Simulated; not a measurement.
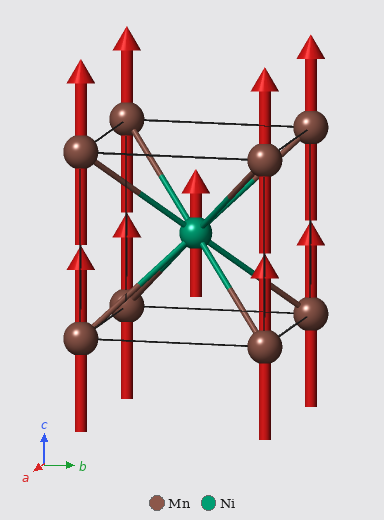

An orthographic ball-and-stick view of the structure, slightly off an axis. The outline marks the simulation cell. Arrows are the site magnetic moments above 0.25 μB; longer means larger, and red and blue are up and down (without spin-orbit coupling the axis itself is arbitrary).

This is the state reached for MnNi. Computational set-up: DFT PBEsol, scalar-relativistic, plane waves, PAW, a kinetic-energy cutoff of 420 eV, a 16×16×16 mesh of k-points, Gaussian smearing of 0.15 eV, collinear spins.

Q: How are the moments ordered?

A: Ferromagnetic (within this cell). Site moments: 1 Mn +3.5 μB and 1 Ni +0.8 μB. The net spin moment of the whole cell is 4.5 μB.

The structure was taken from a structure as deposited in the Crystallography Open Database. Earlier steps of the study may have refined or changed the cell and positions. A calculation with the program used it as input.

At this level of theory the cell isn't at rest (stretched, at -15 GPa), so its distances can differ from those at equilibrium, the more so the softer the solid, and its magnetic state may change on relaxation.

The PBEsol single point behind this (2 atoms in its input) took 10 s of wall time on one thread (processor not recorded). The program was a development build.
